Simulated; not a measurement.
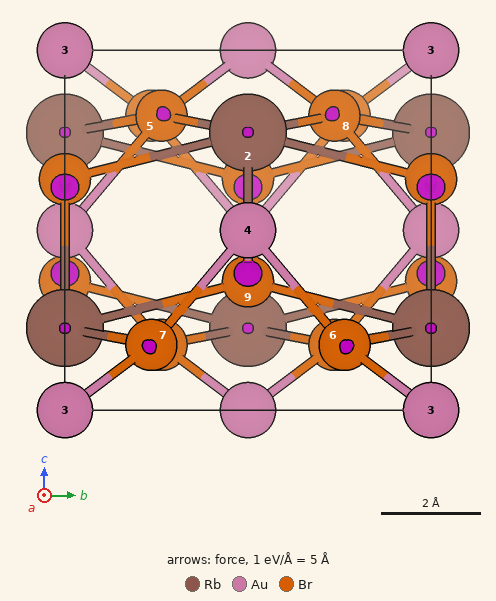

Starting geometry of crystalline RbAuBr3 (built on the database structure type) with the computed forces as purple arrows. The picture is a ball-and-stick view of the conventional cell (2 times the calculation's cell), seen along the a axis. Lengths and directions refer to the drawn axes.

These are results of DFT, PBEsol, plane waves, PAW, not measurements. Set-up: plane-wave cutoff 420 eV; k-point mesh 4 × 4 × 4; occupations fermi dirac; smearing width 0.03 eV; no spin polarisation; cell and atoms relaxed; force threshold 0.01 eV/Å; at most 120 steps.

### Is this structure relaxed? If not, where do the atoms go?

It isn't relaxed: the largest force vector, on Br atoms, is 0.19 eV/Å. The final displacements have little in common with the starting forces (cosine between the two patterns −0.07). The largest moves relative to the cell, 0.099 Å, are those of Br atoms. Largest moves by element: Br 0.099 Å, Rb 0.045 Å. Au stays in place. The drawn cell changes as follows: a 12.700 → 12.703 Å (0.0 %), b 7.401 → 7.341 Å (−0.8 %), c 8.286 → 7.967 Å (−3.9 %), β 118.7° → 119.4°; the volume changes by −5.3 %. Among the contacts that change: Au–Br 3.138 → 2.978 Å, Br–Rb 3.823 → 3.766 Å, Br–Rb 3.652 → 3.617 Å, Br–Rb 3.488 → 3.474 Å. Among the angles between lasting bonds that change: Rb–Br–Rb 168.9° → 172.6°, Br–Au–Br 103.0° → 99.6°, Br–Au–Br 77.0° → 80.4°. The space group stays C2/m (No. 12). The energy falls by 5.1 meV per atom in 6 accepted moves (7 points after the start). The largest force component goes from 0.18 to 0.0022 eV/Å. Pressure: −0.89 GPa at the start and 0.01 GPa at the end. At 1 point the geometry stayed and the basis and grid were re-selected for the new cell (energy shift of 0.2 meV per atom at most each time).

Run time: the PBEsol relaxation behind this (10 atoms in its input) took 79 s on 4 threads of Intel Xeon at 2.7 GHz, with a peak memory of 1 GiB. Command: `dft run input.yaml --threads 4 --pin off --max-ram 4608MiB --backend cpu --events-out ev --progress --plain --runs-dir out`. The host was shared, so the time is rough. The program was a development build.
